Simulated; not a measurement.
Single-point calculation, with input and output: FeB

The run: single-point calculation of FeB (Cmcm, 4 atoms in the cell). Method and program: DFT, PBE, PAW with the program's default frozen-core files, scalar-relativistic, spin-polarised.

The structure derives from a Materials Project entry. It belongs to a series of runs on one base structure; here: moments start +-; exchange couplings and spin waves by the force theorem, PAW files. Figures and captions count atoms from 1; the log counts them from 0 in places.

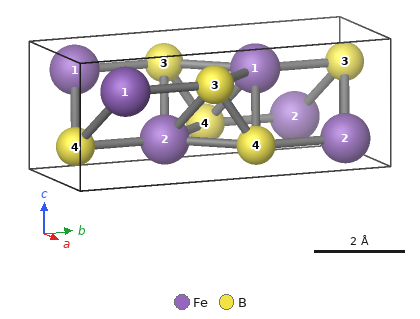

The structure as given in the input (ball-and-stick view of the cell 2 times as large as that of the calculation, set on its symmetry axes, seen slightly off an axis; atoms are numbered from 1 in the order of the input). An atom can appear more than once, as a periodic image. Near neighbours in the periodic cell (some may lie outside the picture): Fe has 7 B at 2.15 to 2.18 Å; B has 2 B at 1.78 Å and 7 Fe at 2.15 to 2.18 Å.

**The input**
```yaml
crystal:
  lattice:
    - [1.45245122, -3.79189529, 0.0]
    - [1.45245122, 3.79189529, 0.0]
    - [0.0, 0.0, 2.92077102]
  atoms:
    - { symbol: Fe, position: [0.85423014, 0.14576986, 0.75], spin: 1.2 }
    - { symbol: Fe, position: [0.14576986, 0.85423014, 0.25], spin: -1.2 }
    - { symbol: B, position: [0.56660974, 0.43339026, 0.75] }
    - { symbol: B, position: [0.43339026, 0.56660974, 0.25] }
magnetization:
  spin_polarized: true
kpoints:
  mp_grid: { grid: [11, 11, 10] }
scf:
  occupations: { method: fermi_dirac, width: 0.05 }
  lower_state_search: "off"
hamiltonian:
  xc: pbe
  pseudopotentials: { kind: paw }
output:
  eigenvalues: false
  eigenstates:
    nscf_kmesh: { grid: [11, 11, 10] }
    top_band: c37
    exchange_couplings: { magnetic: [{ species: Fe }] }
```

Hardware: 2 threads of Arm Neoverse N1, 24 GiB of memory available, shared host.

Command:
```bash
dft run input.yaml --threads 2 --pin off --max-ram 6144MiB --backend cpu --events-out ev --progress --plain --runs-dir out
```

**The program's output**
```
settings of this run that can trade accuracy for cost: output.eigenvalues: false. Do not mix this run's numbers with those of runs without the same settings; the input reference describes each key
Engine: dft, aarch64-unknown-linux-gnu
Pseudopotentials: kind: paw
Pseudopotential: Fe, paw, valence charge 16, recommended cutoff 420 eV (normal), Fe.paw
Pseudopotential: B, paw, valence charge 3, recommended cutoff 420 eV (normal), B.paw
Functional definition: PBE
  parameter kappa = 0.804
  parameter beta = 0.06672455060314922
  exchange = pbe_x(kappa = kappa, mu = beta*pi^2/3)
  correlation = pbe_c(beta = beta)
Crystal: 4 atoms, lattice volume = 32.173 Å³
Basis set: ecut = 420 eV, 621 PW (Γ)
Bands: 25, of which v1, the nominal top of the filled ones, is band 19 counted from 1 (18 counted from 0)
Symmetry: 4 space group operations
Space group: Amm2 (ITA 38), of the structure as read, at distance tolerance 3.2e-5 Å
Magnetic group: BNS 63.460 (UNI 558), of the structure as read, at distance tolerance 3.2e-5 Å
k-points: 216 of 1210 (time reversal used)
Non-local potential: Fe, projectors of the file, l = 0: 3, l = 1: 2, l = 2: 3, l = 3: 1
Non-local potential: B, projectors of the file, l = 0: 2, l = 1: 2, l = 2: 1
PAW form: soft (Blöchl's): semilocal exchange-correlation on the pseudo side does not see the compensation charge
PAW one-centre angular grid: Fe, 590 points (default); XC on 64 Gauss nodes
PAW one-centre angular grid: B, 110 points (default); XC on 64 Gauss nodes
Initial density: superposition of atomic densities (chi_scale 0.1, normalization cell)
Starting moments: Σ|m| = 2.4 μB on 2 of 4 sites
Starting magnetic order: antiferromagnet; an inversion exchanges its spin sublattices: spin-degenerate at every k-point
Initial wavefunctions: pseudopotential atomic-orbital guess
Functional: x = pbe(κ = 0.804, μ = 0.2195149727645171), c = pbe(β = 0.06672455060314922)
SCF iter   1: F=—  HF=-9275.019255 eV  |F-HF|=—  |Δ(HF+E_count)|=         —  Δρ=6.87e-2 (↑6.87e-2 ↓6.87e-2)  dr2=5.32e0  dr2_m=9.07e-2  M=-0.000 μB ∫|m|=2.400 μB  β_m=1.00  ethr=3.10e-3  ⟨swp⟩=5.4  Hψ=40664  notcnv=0
preconditioner: auto → Kerker (q_TF=auto, 2.805 Å⁻¹)  [metal: Δε(μ)=0.004 eV  Ē_g=7.591 eV  σ=0.050 eV  W_gap=0.02  n_scr=12 (ndim 8)  ℏωp=30.7 eV  f_vac=0.000  D(μ)=4.18/eV (n_scr^D=58)]
spin=Collinear: Kerker preconditioning applied to the charge; magnetization (m = ρ↑ − ρ↓) channel mixes plain (no charge-response kernel on spin).
SCF iter   2: F=—  HF=-9274.313888 eV  |F-HF|=—  |Δ(HF+E_count)|=   7.05e-1  Δρ=1.81e-2 (↑1.81e-2 ↓1.81e-2)  dr2=4.91e-1  dr2_m=1.02e-2  M=0.000 μB ∫|m|=2.490 μB  β_m=1.00  ethr=3.10e-3  ⟨swp⟩=3.4  Hψ=22278  notcnv=0  defer=70
SCF iter   3: F=—  HF=-9274.186086 eV  |F-HF|=—  |Δ(HF+E_count)|=   1.28e-1  Δρ=1.04e-2 (↑1.04e-2 ↓1.04e-2)  dr2=1.75e-1  dr2_m=8.17e-4  M=-0.000 μB ∫|m|=2.511 μB  β_m=1.00  ethr=1.29e-3  ⟨swp⟩=2.0  Hψ=13992  notcnv=0  defer=76
SCF iter   4: F=—  HF=-9274.140783 eV  |F-HF|=—  |Δ(HF+E_count)|=   4.53e-2  Δρ=4.73e-3 (↑4.73e-3 ↓4.72e-3)  dr2=2.11e-2  dr2_m=5.38e-4  M=0.000 μB ∫|m|=2.496 μB  β_m=0.30  ethr=4.60e-4  ⟨swp⟩=3.0  Hψ=20182  notcnv=0  defer=76
Mixer restart at iter 4: flushing history
spin-set hold released at iteration 4 (site moments contracting): the magnetisation degrees of freedom join the quasi-Newton model from the next iteration; the mixer history was flushed
SCF iter   5: F=—  HF=-9274.159512 eV  |F-HF|=—  |Δ(HF+E_count)|=   1.87e-2  Δρ=3.87e-3 (↑3.86e-3 ↓3.87e-3)  dr2=1.44e-2  dr2_m=3.42e-4  M=-0.000 μB ∫|m|=2.509 μB  β_m=0.65  ethr=5.56e-5  ⟨swp⟩=1.0  Hψ=13697  notcnv=0  defer=76
SCF iter   6: F=—  HF=-9274.181338 eV  |F-HF|=—  |Δ(HF+E_count)|=   2.18e-2  Δρ=4.09e-3 (↑3.17e-3 ↓4.09e-3)  dr2=9.95e-3  dr2_m=1.10e-3  M=0.003 μB ∫|m|=2.562 μB  β_m=0.64  ethr=3.78e-5  ⟨swp⟩=2.0  Hψ=21373  notcnv=0  defer=76
SCF iter   7: F=—  HF=-9274.180526 eV  |F-HF|=—  |Δ(HF+E_count)|=   8.11e-4  Δρ=2.84e-3 (↑2.84e-3 ↓8.37e-4)  dr2=2.46e-3  dr2_m=7.29e-4  M=-0.007 μB ∫|m|=2.565 μB  β_m=0.82  ethr=2.62e-5  ⟨swp⟩=2.0  Hψ=15843  notcnv=0  defer=76
SCF iter   8: F=—  HF=-9274.184773 eV  |F-HF|=—  |Δ(HF+E_count)|=   4.25e-3  Δρ=8.64e-3 (↑7.49e-3 ↓8.64e-3)  dr2=7.78e-2  dr2_m=1.51e-3  M=0.038 μB ∫|m|=2.578 μB  β_m=0.51  ethr=6.48e-6  ⟨swp⟩=2.0  Hψ=19923  notcnv=0  defer=76  recentre
SCF iter   9: F=—  HF=-9274.180824 eV  |F-HF|=—  |Δ(HF+E_count)|=   3.95e-3  Δρ=1.03e-3 (↑1.03e-3 ↓3.49e-4)  dr2=1.90e-4  dr2_m=1.28e-4  M=-0.002 μB ∫|m|=2.587 μB  β_m=0.76  ethr=6.48e-6  ⟨swp⟩=2.0  Hψ=19883  notcnv=0  defer=76
SCF iter  10: F=—  HF=-9274.180887 eV  |F-HF|=—  |Δ(HF+E_count)|=   6.26e-5  Δρ=3.98e-4 (↑3.98e-4 ↓3.65e-4)  dr2=8.88e-5  dr2_m=1.56e-5  M=-0.000 μB ∫|m|=2.601 μB  β_m=0.88  ethr=5.00e-7  ⟨swp⟩=2.2  Hψ=14575  notcnv=0  defer=79
SCF iter  11: F=—  HF=-9274.180891 eV  |F-HF|=—  |Δ(HF+E_count)|=   3.83e-6  Δρ=1.03e-4 (↑1.03e-4 ↓9.38e-5)  dr2=3.06e-6  dr2_m=1.90e-6  M=-0.000 μB ∫|m|=2.607 μB  β_m=0.94  ethr=2.34e-7  ⟨swp⟩=2.4  Hψ=13695  notcnv=0  defer=79
SCF iter  12: F=—  HF=-9274.180892 eV  |F-HF|=—  |Δ(HF+E_count)|=   1.82e-6  Δρ=4.83e-5 (↑4.35e-5 ↓4.83e-5)  dr2=1.61e-6  dr2_m=1.10e-7  M=0.000 μB ∫|m|=2.609 μB  β_m=0.97  ethr=8.06e-9  ⟨swp⟩=2.1  Hψ=18809  notcnv=0  defer=79
iter 13 met the thresholds in force, and the SCF goes on: an eigenvalue changes by 0.73 meV, over its tolerance of 0.50 meV (output.eigenvalues, Limitations)
SCF iter  13: F=-9274.180892 eV  HF=-9274.180892 eV  |F-HF|=3.41e-8  |Δ(HF+E_count)|=   7.21e-8  Δρ=9.85e-6 (↑9.50e-6 ↓9.85e-6)  dr2=4.03e-8  dr2_m=9.89e-9  M=-0.000 μB ∫|m|=2.609 μB  β_m=0.93  ethr=2.63e-10  ⟨swp⟩=3.3  Hψ=32540  notcnv=0
SCF iter  14: F=-9274.180892 eV  HF=-9274.180892 eV  |F-HF|=2.76e-9  |Δ(HF+E_count)|=   2.86e-9  Δρ=2.39e-6 (↑2.38e-6 ↓2.39e-6)  dr2=3.92e-9  dr2_m=4.18e-10  M=-0.000 μB ∫|m|=2.610 μB  ethr=1.06e-10  ⟨swp⟩=1.0  Hψ=29431  notcnv=0
SCF 1 converged in 14 iterations: F = -9274.180892 eV  dr2 = 3.92e-9
  greatest PAW one-centre occupation: 1.001 electrons in one spin orbital (limit 2), on the Fe atom at site 1 (counted from 0), in its partial waves of l = 1
```

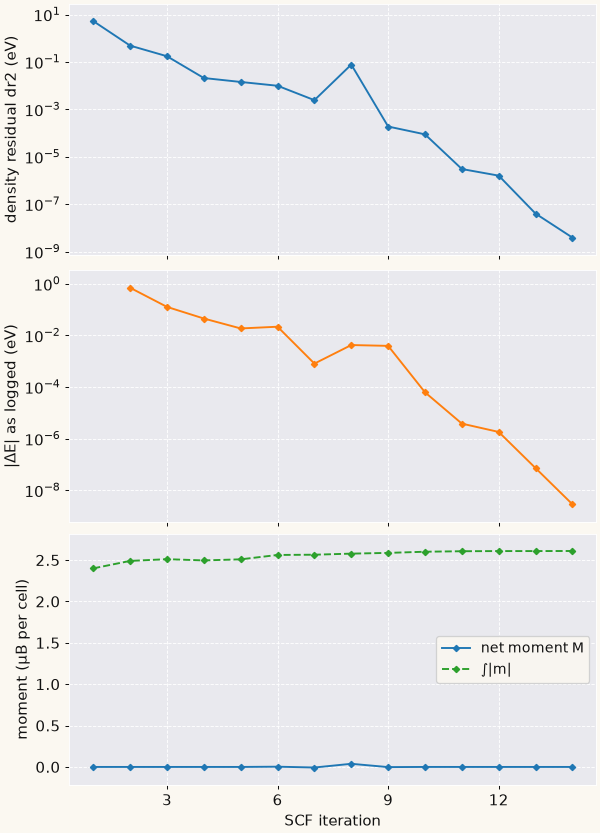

Convergence of the self-consistent field: density residual dr2, size of the energy change and magnetic moment against the SCF iteration. The residual comes down, with one marked jump up, by a factor of about 30, at step 8. The net moment stays at 0.0 μB per cell.

```
NSCF: frozen V_eff on 216 k-points
Exchange couplings: 0 of 2 parts done
Exchange couplings: 1 of 2 parts done
Exchange couplings: 0 of 15 parts done
Exchange couplings: 1 of 15 parts done
Exchange couplings: 2 of 15 parts done
Exchange couplings: 3 of 15 parts done
Exchange couplings: 4 of 15 parts done
Exchange couplings: 5 of 15 parts done
Exchange couplings: 6 of 15 parts done
Exchange couplings: 7 of 15 parts done
Exchange couplings: 8 of 15 parts done
Exchange couplings: 9 of 15 parts done
Exchange couplings: 10 of 15 parts done
Exchange couplings: 11 of 15 parts done
Exchange couplings: 12 of 15 parts done
Exchange couplings: 13 of 15 parts done
Exchange couplings: 14 of 15 parts done
SCF converged after 14 iterations
an eigenvalue changed by more than its tolerance at an iteration that met the thresholds in force, so the SCF went on 1 time: the last check found none over its tolerance
Magnetization: -0.0000 μB (19.0000 up, 19.0000 down)
Absolute magnetization: 2.6109 μB (∫|ρ↑−ρ↓|, with the PAW one-centre terms)
Spin contamination: 0.9935 ħ² per cell (⟨S²⟩ above its minimum at these occupations)
Per-site moments (μB) at R_I (Å): [(1.1891972148510699, 0.8849774867854109), (-1.189201009264842, 0.8849774867854109), (0.0010464971288718723, 0.7325156115775356), (-0.0010463034209143671, 0.7325156115775356)]
Free energy (F): -9274.180892 eV
Harris-Foulkes:  -9274.180892 eV  (|F-HF|=2.76e-9)
Internal energy: -9274.154325 eV  (E = F + TS)
E sigma→0 (E₀):  -9274.167609 eV
Entropy (-TS):   -0.026567 eV (-6.642 meV/atom)
Fermi energy:    18.165118 eV
--- Per-component energies (eV) ---
  E_band       = -383.430458
  E_kinetic    = 807.842010
  E_local      = -4536.374366  (includes V_loc(G=0)·N_el)
  E_nonlocal   = 452.542372
  E_hartree    = 1936.827609
  E_xc         = -304.062104
  E_vxc        = -385.415183  (∫ρ·V_xc dr)
  E_paw        = -2885.405033  (= ΣΔE_a)
  E_vpaw       = -595.677764  (= ΣTr[D̂ρ^β])
  E_aug_tail   = 0.001499  (compensation charges beyond the density's cutoff)
  E_ewald      = -4745.526314
  E_smearing   = -0.026567  (= −TS)
  E_closure    = -0.000000  (closes the sum)
  Σ components = -9274.180892   (vs F -9274.180892, Δ=0.00e0)
--- Band table (eV; the first three rows and the last of 432) ---
  k-point 0 ↑: bands = ["-69.6059", "-68.1818", "-35.7159", "-35.6884", "-35.6066", "-34.2997", "-34.2760", "-34.2448", "4.4597", "11.1721", "13.9227", "14.2796", "14.6040", "14.6948", "16.1797", "16.7346", "16.8230", "17.1787", "17.7647", "17.9670", "18.4964", "21.2813", "22.1741", "23.9538", "26.4175"]
  k-point 1 ↑: bands = ["-69.6055", "-68.1815", "-35.7205", "-35.6878", "-35.6055", "-34.3000", "-34.2755", "-34.2502", "4.6099", "11.2824", "13.5221", "14.0946", "14.5373", "14.9771", "15.9579", "16.3774", "17.1247", "17.2858", "17.7692", "18.0045", "18.5461", "21.2664", "22.2483", "24.2664", "26.6182"]
  k-point 2 ↑: bands = ["-69.6045", "-68.1806", "-35.7327", "-35.6864", "-35.6026", "-34.3008", "-34.2744", "-34.2643", "5.0543", "11.5067", "12.4275", "14.2898", "14.3992", "15.1838", "15.5598", "15.8548", "17.3523", "17.4881", "17.8122", "18.1385", "18.7363", "21.1321", "22.4834", "24.9972", "25.8512"]
  k-point 215 ↓: bands = ["-69.6017", "-68.1783", "-35.7706", "-35.6828", "-35.6031", "-34.2967", "-34.2928", "-34.2715", "8.4579", "8.4657", "12.5070", "12.5999", "15.1089", "15.3666", "15.5550", "16.0930", "16.4850", "17.3031", "17.3133", "17.6695", "18.6485", "19.2455", "24.1098", "24.2598", "28.4998"]
settings of this run that can trade accuracy for cost: output.eigenvalues: false. Do not mix this run's numbers with those of runs without the same settings; the input reference describes each key
```

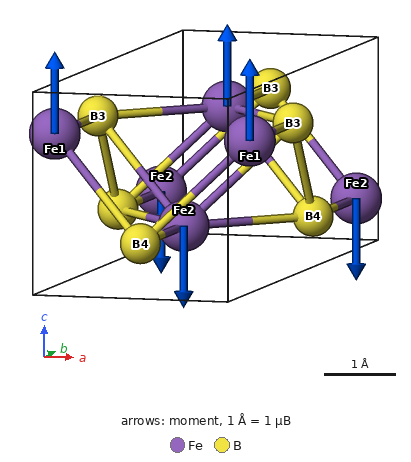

Magnetic moments of the sites as blue arrows (ball-and-stick view of the cell 2 times as large as that of the calculation, set on its symmetry axes, seen slightly off an axis; atoms are numbered from 1 in the order of the input); small moments hardly show. The run is collinear, so the axis drawn is arbitrary. Site moments: Fe2 (−1.19 μB); Fe1 (1.19 μB). They are counted near the atoms and needn't add up to the moment of the cell.

**Summary**

```tsv
quantity	value
outcome	converged
space group (tolerance 0.01 Å)	Cmcm (63)
electrons treated	38
free energy	−9274.1809 eV
Fermi energy	18.165 eV
net moment of the cell	0.00 μB
integrated absolute moment	2.61 μB
wall time	35 min (CPU time 69 min)
peak memory	1.3 GiB
```
